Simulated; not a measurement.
# Run report: PdTe$_{2}$, single-point calculation

The run: single-point calculation of PdTe$_{2}$ (P-3m1, 3 atoms in the cell). Method and program: DFT PBE, scalar-relativistic, plane waves, PAW; levels and slopes on a dense k mesh at the converged density, no spin polarisation.

The structure derives from an entry of the Crystallography Open Database. Figures and captions count atoms from 1; the log counts them from 0 in places.

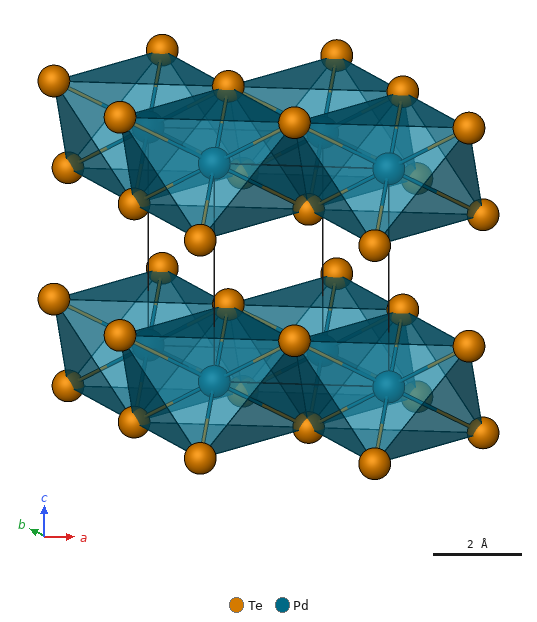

**Figure 1.** The structure (polyhedral view of the cell of the calculation, seen slightly off an axis; polyhedra are completed across the faces of the cell).

## Input file
```yaml
crystal:
  lattice:
    - [4.0365, 0.0, 0.0]
    - [-2.01825, 3.4957115424, 0.0]
    - [0.0, 0.0, 5.1262]
  atoms:
    - { symbol: Te, position: [0.3333333333, 0.6666666667, 0.25] }
    - { symbol: Te, position: [0.6666666667, 0.3333333333, 0.75] }
    - { symbol: Pd, position: [0.0, 0.0, 0.0] }
basis:
  ecutwfc: 420
kpoints:
  mp_grid: { grid: [12, 12, 8] }
hamiltonian:
  xc: pbe
scf:
  occupations: { method: gaussian, width: 0.05 }
output:
  forces: true
  eigenvalues: true
  eigenstates:
    nscf_kmesh: { grid: [30, 30, 18] }
    top_band: c6
    de_dk: true
    localisation: true
  stress: true
checkpoint:
  write: ck
  compress: false
  write_wavefunctions: false
  write_every: 100000
```

Run on 2 threads of Intel Xeon @ 2.10GHz (Emerald Rapids), 189 GiB of memory available, shared host.

Command:
```bash
dft run input.yaml --threads 2 --pin off --max-ram 5120MiB --backend cpu --events-out ev --progress --plain --runs-dir out
```

## Output
```
Engine: dft, x86_64-unknown-linux-gnu
Pseudopotentials: kind: paw
Pseudopotential: Te, paw, valence charge 16, recommended cutoff 420 eV (normal), Te.paw
Pseudopotential: Pd, paw, valence charge 18, recommended cutoff 420 eV (normal), Pd.paw
Functional definition: PBE
  parameter kappa = 0.804
  parameter beta = 0.06672455060314922
  exchange = pbe_x(kappa = kappa, mu = beta*pi^2/3)
  correlation = pbe_c(beta = beta)
Crystal: 3 atoms, lattice volume = 72.333 Å³
Basis set: ecut = 420 eV, 1409 PW (Γ), exchange–correlation on 54×54×72 points (8 copies of the dense FFT grid, shifted against one another)
Bands: 30, of which v1, the nominal top of the filled ones, is band 25 counted from 1 (24 counted from 0)
Symmetry: 12 space group operations
Space group: P-3m1 (ITA 164), of the structure as read, at distance tolerance 4.2e-5 Å
k-points: 131 of 1152
Non-local potential: Te, projectors of the file, l = 0: 2, l = 1: 2, l = 2: 2, l = 3: 2
Non-local potential: Pd, projectors of the file, l = 0: 2, l = 1: 2, l = 2: 2, l = 3: 1
PAW form: soft (Blöchl's): semilocal exchange-correlation on the pseudo side does not see the compensation charge
PAW one-centre angular grid: Te, 590 points (default); XC on 64 Gauss nodes
PAW one-centre angular grid: Pd, 590 points (default); XC on 64 Gauss nodes
Initial density: superposition of atomic densities (neutral atoms: chi_scale 0, normalization atom), corrected by the library's trained network
Initial wavefunctions: pseudopotential atomic-orbital guess
Functional: x = pbe(κ = 0.804, μ = 0.2195149727645171), c = pbe(β = 0.06672455060314922)
SCF iter   1: F=—  HF=-20933.619077 eV  |F-HF|=—  |Δ(HF+E_count)|=         —  Δρ=2.34e-3  dr2=6.10e-3  ethr=1.77e-3  ⟨swp⟩=6.5  Hψ=17262  notcnv=0
preconditioner: auto → LDOS  [metal: Δε(μ)=0.001 eV  Ē_g=8.985 eV  σ=0.050 eV  W_gap=0.02  n_scr=22 (ndim 8)  ℏωp=20.5 eV  f_vac=0.014  D(μ)=2.07/eV (n_scr^D=20)  β→1.0]
SCF iter   2: F=—  HF=-20933.619763 eV  |F-HF|=—  |Δ(HF+E_count)|=   6.86e-4  Δρ=5.18e-4  dr2=1.30e-4  ethr=1.22e-5  ⟨swp⟩=2.0  Hψ=6866  notcnv=0  defer=55
SCF iter   3: F=—  HF=-20933.619858 eV  |F-HF|=—  |Δ(HF+E_count)|=   9.52e-5  Δρ=3.81e-4  dr2=1.03e-4  ethr=2.61e-7  ⟨swp⟩=2.0  Hψ=7094  notcnv=0  defer=55
SCF iter   4: F=—  HF=-20933.619834 eV  |F-HF|=—  |Δ(HF+E_count)|=   2.47e-5  Δρ=4.56e-5  dr2=1.05e-6  ethr=2.06e-7  ⟨swp⟩=2.0  Hψ=6889  notcnv=0  defer=56
SCF iter   5: F=—  HF=-20933.619832 eV  |F-HF|=—  |Δ(HF+E_count)|=   1.47e-6  Δρ=1.89e-5  dr2=3.00e-7  ethr=2.10e-9  ⟨swp⟩=2.0  Hψ=6571  notcnv=0  defer=56
SCF iter   6: F=—  HF=-20933.619832 eV  |F-HF|=—  |Δ(HF+E_count)|=   5.53e-8  Δρ=6.16e-6  dr2=2.97e-8  ethr=5.99e-10  ⟨swp⟩=2.0  Hψ=6569  notcnv=0  defer=56
SCF iter   7: F=—  HF=-20933.619832 eV  |F-HF|=—  |Δ(HF+E_count)|=  1.42e-10  Δρ=1.85e-6  dr2=1.26e-9  ethr=5.94e-11  ⟨swp⟩=2.0  Hψ=6569  notcnv=0  defer=56
SCF iter   8: F=—  HF=-20933.619832 eV  |F-HF|=—  |Δ(HF+E_count)|=   1.82e-9  Δρ=2.99e-7  dr2=5.60e-11  ethr=2.53e-12  ⟨swp⟩=2.0  Hψ=5266  notcnv=0  defer=56
SCF iter   9: F=-20933.619832 eV  HF=-20933.619832 eV  |F-HF|=3.64e-12  |Δ(HF+E_count)|=  7.28e-12  Δρ=6.11e-8  dr2=2.10e-12  ethr=1.00e-12  ⟨swp⟩=9.4  Hψ=19614  notcnv=0
SCF 1 converged in 9 iterations: F = -20933.619832 eV  dr2 = 2.10e-12
  greatest PAW one-centre occupation: 0.999 electrons in one spin orbital (limit 2), on the Pd atom at site 2 (counted from 0), in its partial waves of l = 0
```

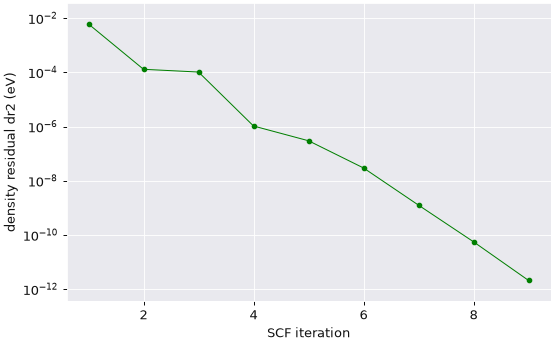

**Figure 2.** Convergence of the self-consistent field: density residual dr2 against the SCF iteration. The residual falls at every step.

```
NSCF: frozen V_eff on 1510 k-points
SCF converged after 9 iterations
Free energy (F): -20933.619832 eV
Harris-Foulkes:  -20933.619832 eV  (|F-HF|=3.64e-12)
Internal energy: -20933.617220 eV  (E = F + TS)
E sigma→0 (E₀):  -20933.618526 eV
Entropy (-TS):   -0.002612 eV (-0.871 meV/atom)
Fermi energy:    13.182183 eV
--- Per-component energies (eV) ---
  E_band       = -680.151554
  E_kinetic    = 878.236012
  E_local      = -4850.747761  (includes V_loc(G=0)·N_el)
  E_nonlocal   = -404.169497
  E_hartree    = 2604.369765
  E_xc         = -419.277859
  E_vxc        = -422.716007  (∫ρ·V_xc dr)
  E_paw        = -13075.046634  (= ΣΔE_a)
  E_vpaw       = -1089.493712  (= ΣTr[D̂ρ^β])
  E_aug_tail   = -0.000127  (compensation charges beyond the density's cutoff)
  E_ewald      = -5666.981118
  E_smearing   = -0.002612  (= −TS)
  E_closure    = 0.000000  (closes the sum)
  Σ components = -20933.619832   (vs F -20933.619832, Δ=0.00e0)
--- Forces (eV/Å), atoms counted from 1 ---
  atom   1  Te     0.00000000    -0.00000000     0.96517269
  atom   2  Te    -0.00000000     0.00000000    -0.96517269
  atom   3  Pd     0.00000000    -0.00000000     0.00000000
  max |Σ_I F_I| component: 1.11e-16 eV/Å
--- Stress (GPa, compression-positive) ---
        7.287130      -0.000000       0.000000
        0.000000       7.287130       0.000000
        0.000000       0.000000       5.883828
  P = ⅓ Tr σ = 6.8194 GPa (68.194 kbar)
--- Band table (eV; the first three rows and the last of 131) ---
  k-point 0: bands = ["-72.2524", "-38.0360", "-38.0360", "-37.9032", "-24.2529", "-24.2529", "-24.2493", "-24.2442", "-24.2278", "-24.2278", "-24.2149", "-24.2149", "-24.2122", "-24.2122", "-0.5677", "2.8491", "6.8942", "7.6803", "7.6803", "9.4710", "9.4710", "10.7435", "12.9469", "12.9469", "13.9927", "13.9927", "14.9165", "16.1476", "18.4014", "19.4641"]
  k-point 1: bands = ["-72.2524", "-38.0360", "-38.0360", "-37.9032", "-24.2521", "-24.2521", "-24.2490", "-24.2443", "-24.2292", "-24.2292", "-24.2148", "-24.2148", "-24.2115", "-24.2115", "-0.4945", "2.5988", "7.1983", "7.6925", "7.6925", "9.4662", "9.4662", "10.7669", "12.8099", "12.8099", "14.1721", "14.1721", "14.5552", "16.2673", "18.6335", "19.3056"]
  k-point 2: bands = ["-72.2524", "-38.0360", "-38.0360", "-37.9032", "-24.2499", "-24.2499", "-24.2485", "-24.2448", "-24.2328", "-24.2328", "-24.2148", "-24.2148", "-24.2103", "-24.2103", "-0.2809", "2.0339", "7.7225", "7.7225", "7.8933", "9.4554", "9.4554", "10.8504", "12.5644", "12.5644", "13.7173", "14.5335", "14.5335", "16.6743", "18.9707", "18.9707"]
  k-point 130: bands = ["-72.2523", "-38.0380", "-38.0380", "-37.9030", "-24.2508", "-24.2508", "-24.2424", "-24.2407", "-24.2346", "-24.2346", "-24.2127", "-24.2120", "-24.2120", "-24.2096", "1.6823", "1.6823", "7.3180", "7.3180", "8.2080", "9.2449", "9.2449", "9.4395", "9.7114", "10.4071", "10.4071", "15.5845", "15.5845", "20.3274", "20.4232", "20.4232"]
--- Fermi surface from the table of eigenstates, both spin states counted (twice the sheets' area in a run without spin) ---
  How far the three rows differ hints at the mesh's error and does not bound it.
  reading                E - E_F (eV)   area (Å⁻²)  resistivity times mean free path along x, y, z (Ω·m²), under one mean free path over the surface
  by tetrahedra               -0.0023       20.370  1.4302e-15  1.4302e-15  1.6652e-15
  by the states' slopes       -0.0148       20.925  1.3902e-15  1.3902e-15  1.6266e-15
  on every second point        0.0200       18.412  1.6125e-15  1.6125e-15  1.7651e-15
```

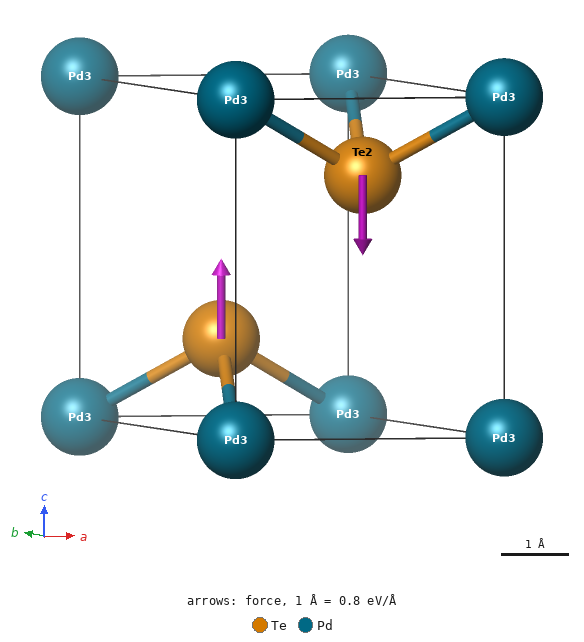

**Figure 3.** Forces on the atoms as pink arrows (ball-and-stick view of the cell of the calculation, seen at an oblique angle; atoms are numbered from 1 in the order of the input). The largest act on Te1, Te2 (0.97 eV/Å). The geometry is not a stationary point of this energy.

## Results in brief

- outcome: converged
- space group (tolerance 0.01 Å): P-3m1 (164)
- electrons treated: 50
- free energy: −20933.6198 eV
- Fermi energy: 13.182 eV
- pressure: 6.82 GPa
- largest force (length of the vector): 0.965 eV/Å
- wall time: 2.3 min (CPU time 3.6 min)
- peak memory: 1.6 GiB

The cell is under a pressure of 6.8 GPa at this level, so it is not at its equilibrium volume.
